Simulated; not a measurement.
**AlN: single-point calculation (part 1 of 2)**

System: AlN (slab, 32 atoms in the cell).
Method: DFT PBE+D3(BJ), scalar-relativistic, plane waves, PAW, no spin polarisation.

The structure derives from an entry of the Crystallography Open Database. It belongs to a series of runs on one base structure; here: the slab at its places in the relaxed adsorbed structure. Figures and captions count atoms from 1; the log counts them from 0 in places.

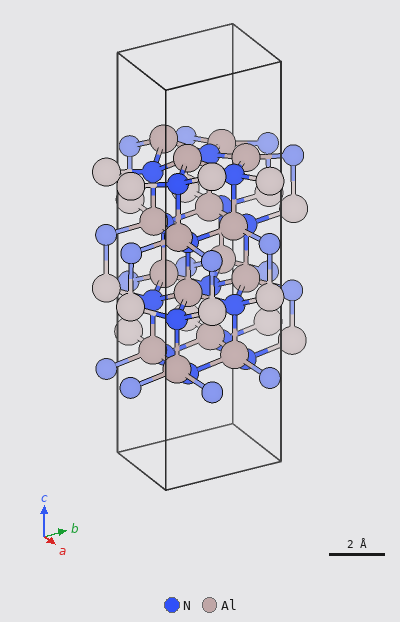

Figure 1. The structure (ball-and-stick view of the cell of the calculation, with the vacuum cut short, seen slightly off an axis; neighbours outside the cell are drawn fainter). Near neighbours in the crystal (not all of them lie inside the picture): N has 3 Al at 1.89 Å; Al has 4 N at 1.83 to 2.04 Å; N has 4 Al at 1.80 to 2.04 Å; Al has 3 N at 1.80 to 1.94 Å.

### Key numbers

```tsv
quantity	value
outcome	converged
electrons treated	128
free energy	−14779.5530 eV
work function, top face	4.05 eV
work function, bottom face	7.72 eV
Fermi energy	−0.420 eV
gap on the k-point mesh	none (metallic)
work function (upper face)	4.05 eV
largest force (length of the vector)	2.960 eV/Å
hardware	2 threads of Arm Neoverse V2, 24 GiB of memory available, shared host
wall time	43 s (CPU time 86 s)
peak memory	1.3 GiB
```

### Input
```yaml
crystal:
  lattice:
    - [6.2188310403, 0.0, 0.0]
    - [-3.1094155201, 5.3856656627, 0.0]
    - [0.0, 0.0, 27.7759460775]
  atoms:
    - { symbol: "N", position: [0.1666666667, 0.3333333333, 0.2880189923] }
    - { symbol: "N", position: [0.1666666667, 0.8333333333, 0.2880189923] }
    - { symbol: "N", position: [0.6666666667, 0.3333333333, 0.2880189923] }
    - { symbol: "N", position: [0.6666666667, 0.8333333333, 0.2880189923] }
    - { symbol: Al, position: [0.3333333333, 0.1666666667, 0.3091908808] }
    - { symbol: Al, position: [0.3333333333, 0.6666666667, 0.3091908808] }
    - { symbol: Al, position: [0.8333333333, 0.1666666667, 0.3091908808] }
    - { symbol: Al, position: [0.8333333333, 0.6666666667, 0.3091908808] }
    - { symbol: "N", position: [0.3333333333, 0.1666666667, 0.3776430243] }
    - { symbol: "N", position: [0.3333333333, 0.6666666667, 0.3776430243] }
    - { symbol: "N", position: [0.8333333333, 0.1666666667, 0.3776430243] }
    - { symbol: "N", position: [0.8333333333, 0.6666666667, 0.3776430243] }
    - { symbol: Al, position: [0.1666666667, 0.3333333333, 0.3988149129] }
    - { symbol: Al, position: [0.1666666667, 0.8333333333, 0.3988149129] }
    - { symbol: Al, position: [0.6666666667, 0.3333333333, 0.3988149129] }
    - { symbol: Al, position: [0.6666666667, 0.8333333333, 0.3988149129] }
    - { symbol: "N", position: [0.1630597698, 0.3309777484, 0.467969068] }
    - { symbol: "N", position: [0.1669522125, 0.8308452804, 0.4719143631] }
    - { symbol: "N", position: [0.6669408644, 0.331849281, 0.4678965916] }
    - { symbol: "N", position: [0.6692330898, 0.8387515556, 0.472296295] }
    - { symbol: Al, position: [0.3361842847, 0.1736072685, 0.4857297014] }
    - { symbol: Al, position: [0.3321630597, 0.6573599396, 0.4859881436] }
    - { symbol: Al, position: [0.8376601488, 0.1774398834, 0.4895673705] }
    - { symbol: Al, position: [0.8277776194, 0.6594512081, 0.48540431] }
    - { symbol: "N", position: [0.3311749693, 0.1671305295, 0.5536251062] }
    - { symbol: "N", position: [0.3309166791, 0.6581273262, 0.5579456217] }
    - { symbol: "N", position: [0.8334566343, 0.1757051664, 0.5625996247] }
    - { symbol: "N", position: [0.8315692182, 0.6619466392, 0.5562626604] }
    - { symbol: Al, position: [0.1743632663, 0.3275740221, 0.5842478634] }
    - { symbol: Al, position: [0.1682324994, 0.8335179841, 0.5579515775] }
    - { symbol: Al, position: [0.6492598671, 0.3347109893, 0.5820175551] }
    - { symbol: Al, position: [0.668211592, 0.8350099457, 0.5643280562] }
basis:
  ecutwfc: 420
kpoints:
  mp_grid: { grid: [3, 3, 1] }
hamiltonian:
  xc: pbe
  dispersion: d3bj
scf:
  occupations: { method: gaussian, width: 0.05 }
output:
  forces: true
  eigenvalues: true
  write_density: true
  volumetric_format: npy
efield:
  axis: 3
  dipole_correction: true
  ramp_width: 0.04
```

Launched with:
```bash
dft run input.yaml --threads 2 --pin off --max-ram 6144MiB --backend cpu --events-out ev --progress --plain --runs-dir out
```

### What the program printed
```
Engine: dft, aarch64-unknown-linux-gnu
Pseudopotentials: kind: paw
Pseudopotential: N, paw, valence charge 5, recommended cutoff 420 eV (normal), N.paw
Pseudopotential: Al, paw, valence charge 3, recommended cutoff 420 eV (normal), Al.paw
Functional definition: PBE
  parameter kappa = 0.804
  parameter beta = 0.06672455060314922
  exchange = pbe_x(kappa = kappa, mu = beta*pi^2/3)
  correlation = pbe_c(beta = beta)
Crystal: 32 atoms, lattice volume = 930.287 Å³
Basis set: ecut = 420 eV, 18219 PW (Γ), exchange–correlation on 90×90×384 points (8 copies of the dense FFT grid, shifted against one another)
Bands: 96, of which v1, the nominal top of the filled ones, is band 64 counted from 1 (63 counted from 0)
Symmetry: 1 space group operations
Space group: P1 (ITA 1), of the structure as read, at distance tolerance 9.8e-5 Å
k-points: 5 of 9 (time reversal used)
Non-local potential: N, projectors of the file, l = 0: 2, l = 1: 2, l = 2: 1
Non-local potential: Al, projectors of the file, l = 0: 2, l = 1: 2, l = 2: 1
PAW form: soft (Blöchl's): semilocal exchange-correlation on the pseudo side does not see the compensation charge
PAW one-centre angular grid: N, 110 points (default); XC on 64 Gauss nodes
PAW one-centre angular grid: Al, 110 points (default); XC on 64 Gauss nodes
Initial density: superposition of atomic densities (neutral atoms: chi_scale 0, normalization atom), corrected by the library's trained network
Initial wavefunctions: pseudopotential atomic-orbital guess
Functional: x = pbe(κ = 0.804, μ = 0.2195149727645171), c = pbe(β = 0.06672455060314922)
SCF iter   1: F=—  HF=-14779.737846 eV  |F-HF|=—  |Δ(HF+E_count)|=         —  Δρ=5.10e-3  dr2=3.98e0  ethr=1.77e-3  p=0.631 e·Å  D=1.23e-1 V/Å  ΔV_dip=-3.41 eV  dr2_dipole=1.77e0  V_vac-E_F(+/−)=4.01/7.42 eV  ⟨swp⟩=8.6  Hψ=2862  notcnv=0  defer=102
efield: sawtooth ramp at fractional position 0.9161 (placed from the atoms, in the widest stretch of the axis that holds none; the zero of the levels goes with the place), width 0.0400; the density the first Hamiltonian is built on has a dipole p = 0.631 e·Å; the dipole correction subtracts the counter field D = 1.23e-1 V/Å, which shifts the + side's vacuum level by -3.41 eV against the − side's; the planar-averaged density in the ramp window peaks in size at 4.0e-6 e/Å³
preconditioner: auto → LDOS  [insulator: Δε(μ)=0.051 eV  Ē_g=11.791 eV  σ=0.050 eV  W_gap=0.52  n_scr=94 (ndim 8)  ℏωp=13.8 eV  f_vac=0.572  D(μ)=32.40/eV (n_scr^D=268)  ε∞_Penn≈2.4  β→1.0]
SCF iter   2: F=—  HF=-14779.587034 eV  |F-HF|=—  |Δ(HF+E_count)|=   1.51e-1  Δρ=3.16e-3  dr2=3.08e-1  ethr=1.77e-3  p=0.645 e·Å  D=1.25e-1 V/Å  ΔV_dip=-3.48 eV  dr2_dipole=6.97e-3  V_vac-E_F(+/−)=4.04/7.52 eV  ⟨swp⟩=2.0  Hψ=589  notcnv=0  defer=120
SCF iter   3: F=—  HF=-14780.210163 eV  |F-HF|=—  |Δ(HF+E_count)|=   6.23e-1  Δρ=1.76e-2  dr2=4.60e1  ethr=2.40e-4  p=0.476 e·Å  D=9.25e-2 V/Å  ΔV_dip=-2.57 eV  dr2_dipole=2.45e1  V_vac-E_F(+/−)=4.88/7.45 eV  ⟨swp⟩=4.4  Hψ=877  notcnv=0  defer=121  recentre
SCF iter   4: F=—  HF=-14779.558685 eV  |F-HF|=—  |Δ(HF+E_count)|=   6.51e-1  Δρ=1.56e-3  dr2=7.22e-2  ethr=2.40e-4  p=0.640 e·Å  D=1.25e-1 V/Å  ΔV_dip=-3.46 eV  dr2_dipole=6.12e-3  V_vac-E_F(+/−)=4.16/7.62 eV  ⟨swp⟩=3.2  Hψ=777  notcnv=0  defer=121
SCF iter   5: F=—  HF=-14779.561521 eV  |F-HF|=—  |Δ(HF+E_count)|=   2.84e-3  Δρ=1.65e-3  dr2=1.49e-1  ethr=5.64e-5  p=0.624 e·Å  D=1.21e-1 V/Å  ΔV_dip=-3.37 eV  dr2_dipole=6.93e-2  V_vac-E_F(+/−)=4.29/7.66 eV  ⟨swp⟩=2.0  Hψ=727  notcnv=0  defer=121  recentre
SCF iter   6: F=—  HF=-14779.556309 eV  |F-HF|=—  |Δ(HF+E_count)|=   5.21e-3  Δρ=8.19e-4  dr2=4.48e-2  ethr=5.64e-5  p=0.633 e·Å  D=1.23e-1 V/Å  ΔV_dip=-3.42 eV  dr2_dipole=2.21e-2  V_vac-E_F(+/−)=4.27/7.69 eV  ⟨swp⟩=1.8  Hψ=500  notcnv=0  defer=121
SCF iter   7: F=—  HF=-14779.554709 eV  |F-HF|=—  |Δ(HF+E_count)|=   1.60e-3  Δρ=5.64e-4  dr2=1.76e-2  ethr=3.50e-5  p=0.641 e·Å  D=1.25e-1 V/Å  ΔV_dip=-3.46 eV  dr2_dipole=8.99e-3  V_vac-E_F(+/−)=4.25/7.71 eV  ⟨swp⟩=1.4  Hψ=373  notcnv=0  defer=121
SCF iter   8: F=—  HF=-14779.554521 eV  |F-HF|=—  |Δ(HF+E_count)|=   1.87e-4  Δρ=3.98e-4  dr2=1.20e-2  ethr=1.37e-5  p=0.647 e·Å  D=1.26e-1 V/Å  ΔV_dip=-3.50 eV  dr2_dipole=5.94e-3  V_vac-E_F(+/−)=4.22/7.72 eV  ⟨swp⟩=1.4  Hψ=430  notcnv=0  defer=121
SCF iter   9: F=—  HF=-14779.554246 eV  |F-HF|=—  |Δ(HF+E_count)|=   2.75e-4  Δρ=3.52e-4  dr2=9.38e-3  ethr=9.35e-6  p=0.649 e·Å  D=1.26e-1 V/Å  ΔV_dip=-3.51 eV  dr2_dipole=4.73e-3  V_vac-E_F(+/−)=4.21/7.72 eV  ⟨swp⟩=1.4  Hψ=409  notcnv=0  defer=121
SCF iter  10: F=—  HF=-14779.553938 eV  |F-HF|=—  |Δ(HF+E_count)|=   3.08e-4  Δρ=2.95e-4  dr2=7.36e-3  ethr=7.33e-6  p=0.652 e·Å  D=1.27e-1 V/Å  ΔV_dip=-3.52 eV  dr2_dipole=3.76e-3  V_vac-E_F(+/−)=4.20/7.72 eV  ⟨swp⟩=1.2  Hψ=378  notcnv=0  defer=121
SCF iter  11: F=—  HF=-14779.552778 eV  |F-HF|=—  |Δ(HF+E_count)|=   1.16e-3  Δρ=1.60e-4  dr2=1.78e-3  ethr=5.75e-6  p=0.666 e·Å  D=1.30e-1 V/Å  ΔV_dip=-3.60 eV  dr2_dipole=8.70e-4  V_vac-E_F(+/−)=4.12/7.72 eV  ⟨swp⟩=1.6  Hψ=611  notcnv=0  defer=121
SCF iter  12: F=—  HF=-14779.552571 eV  |F-HF|=—  |Δ(HF+E_count)|=   2.07e-4  Δρ=1.18e-4  dr2=5.77e-4  ethr=1.39e-6  p=0.675 e·Å  D=1.31e-1 V/Å  ΔV_dip=-3.64 eV  dr2_dipole=1.41e-4  V_vac-E_F(+/−)=4.08/7.72 eV  ⟨swp⟩=2.0  Hψ=528  notcnv=0  defer=121
SCF iter  13: F=—  HF=-14779.552545 eV  |F-HF|=—  |Δ(HF+E_count)|=   2.69e-5  Δρ=1.34e-4  dr2=4.60e-4  ethr=4.51e-7  p=0.677 e·Å  D=1.32e-1 V/Å  ΔV_dip=-3.66 eV  dr2_dipole=2.34e-5  V_vac-E_F(+/−)=4.06/7.72 eV  ⟨swp⟩=2.2  Hψ=578  notcnv=0  defer=121
SCF iter  14: F=—  HF=-14779.552494 eV  |F-HF|=—  |Δ(HF+E_count)|=   5.05e-5  Δρ=5.02e-5  dr2=5.27e-5  ethr=3.59e-7  p=0.679 e·Å  D=1.32e-1 V/Å  ΔV_dip=-3.67 eV  dr2_dipole=7.14e-6  V_vac-E_F(+/−)=4.06/7.72 eV  ⟨swp⟩=2.2  Hψ=504  notcnv=0  defer=121
SCF iter  15: F=—  HF=-14779.552986 eV  |F-HF|=—  |Δ(HF+E_count)|=   4.92e-4  Δρ=3.95e-5  dr2=1.75e-5  ethr=4.11e-8  p=0.680 e·Å  D=1.32e-1 V/Å  ΔV_dip=-3.67 eV  dr2_dipole=4.49e-8  V_vac-E_F(+/−)=4.05/7.72 eV  ⟨swp⟩=2.6  Hψ=793  notcnv=0  defer=121
SCF iter  16: F=—  HF=-14779.552994 eV  |F-HF|=—  |Δ(HF+E_count)|=   7.56e-6  Δρ=2.70e-5  dr2=8.50e-6  ethr=1.37e-8  p=0.680 e·Å  D=1.32e-1 V/Å  ΔV_dip=-3.67 eV  dr2_dipole=1.30e-7  V_vac-E_F(+/−)=4.05/7.72 eV  ⟨swp⟩=2.0  Hψ=527  notcnv=0  defer=121
SCF iter  17: F=—  HF=-14779.553002 eV  |F-HF|=—  |Δ(HF+E_count)|=   8.61e-6  Δρ=1.50e-5  dr2=2.78e-6  ethr=6.64e-9  p=0.680 e·Å  D=1.32e-1 V/Å  ΔV_dip=-3.67 eV  dr2_dipole=2.60e-8  V_vac-E_F(+/−)=4.05/7.72 eV  ⟨swp⟩=2.4  Hψ=602  notcnv=0  defer=121
SCF iter  18: F=—  HF=-14779.553004 eV  |F-HF|=—  |Δ(HF+E_count)|=   1.64e-6  Δρ=9.95e-6  dr2=1.12e-6  ethr=2.17e-9  p=0.680 e·Å  D=1.32e-1 V/Å  ΔV_dip=-3.67 eV  dr2_dipole=2.59e-12  V_vac-E_F(+/−)=4.05/7.72 eV  ⟨swp⟩=2.2  Hψ=644  notcnv=0  defer=121
SCF iter  19: F=—  HF=-14779.553005 eV  |F-HF|=—  |Δ(HF+E_count)|=   1.20e-6  Δρ=5.54e-6  dr2=3.44e-7  ethr=8.76e-10  p=0.680 e·Å  D=1.32e-1 V/Å  ΔV_dip=-3.67 eV  dr2_dipole=7.54e-10  V_vac-E_F(+/−)=4.05/7.72 eV  ⟨swp⟩=2.2  Hψ=627  notcnv=0  defer=121
SCF iter  20: F=—  HF=-14779.553005 eV  |F-HF|=—  |Δ(HF+E_count)|=   5.00e-7  Δρ=3.61e-6  dr2=1.63e-7  ethr=2.69e-10  p=0.680 e·Å  D=1.32e-1 V/Å  ΔV_dip=-3.67 eV  dr2_dipole=1.48e-11  V_vac-E_F(+/−)=4.05/7.72 eV  ⟨swp⟩=2.2  Hψ=622  notcnv=0  defer=121
SCF iter  21: F=-14779.553006 eV  HF=-14779.553006 eV  |F-HF|=3.61e-7  |Δ(HF+E_count)|=   2.37e-7  Δρ=2.30e-6  dr2=7.35e-8  ethr=7.81e-11  p=0.680 e·Å  D=1.32e-1 V/Å  ΔV_dip=-3.67 eV  dr2_dipole=2.57e-9  V_vac-E_F(+/−)=4.05/7.72 eV  ⟨swp⟩=29.2  Hψ=4449  notcnv=0
SCF 1 converged in 21 iterations: F = -14779.553006 eV  dr2 = 7.35e-8
  greatest PAW one-centre occupation: 0.801 electrons in one spin orbital (limit 2), on the N atom at site 2 (counted from 0), in its partial waves of l = 0
```

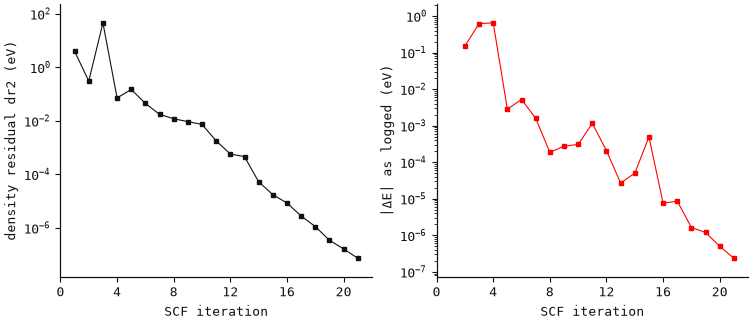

Figure 2. Convergence of the self-consistent field: density residual dr2 and size of the energy change against the SCF iteration. The residual falls unevenly and jumps up by a factor of two or more 2 times on the way down.

```
SCF converged after 21 iterations
Free energy (F): -14779.553006 eV
Harris-Foulkes:  -14779.553006 eV  (|F-HF|=3.61e-7)
Internal energy: -14779.513166 eV  (E = F + TS)
E sigma→0 (E₀):  -14779.533086 eV
Entropy (-TS):   -0.039840 eV (-1.245 meV/atom)
Fermi energy:    -0.420473 eV
Dipole field:    D = 0.132236 V/Å  (p = 0.679838 e·Å, saw-weighted, corrected)
Work function:   Φ+ = 4.0496 eV   Φ− = 7.7226 eV
Levels:          The Fermi level and band energies are counted from a zero that moves with the ramp; work functions are not
--- Per-component energies (eV) ---
  E_band       = -956.767835
  E_kinetic    = 2527.553802
  E_local      = -89590.509675  (includes V_loc(G=0)·N_el)
  E_nonlocal   = 891.708921
  E_hartree    = 43646.467842
  E_xc         = -1617.960552
  E_vxc        = -1711.782469  (∫ρ·V_xc dr)
  E_paw        = -9520.023342  (= ΣΔE_a)
  E_vpaw       = -369.548481  (= ΣTr[D̂ρ^β])
  E_aug_tail   = 0.001530  (compensation charges beyond the density's cutoff)
  E_efield     = 0.044950  (sawtooth field / dipole correction)
  E_vefield    = 2.872252  (∫n·V_field dr)
  E_ewald      = 38890.062636
  E_disp       = -6.859277  (pairwise vdW)
  E_smearing   = -0.039840  (= −TS)
  E_closure    = 0.000000  (closes the sum)
  Σ components = -14779.553006   (vs F -14779.553006, Δ=0.00e0)
```
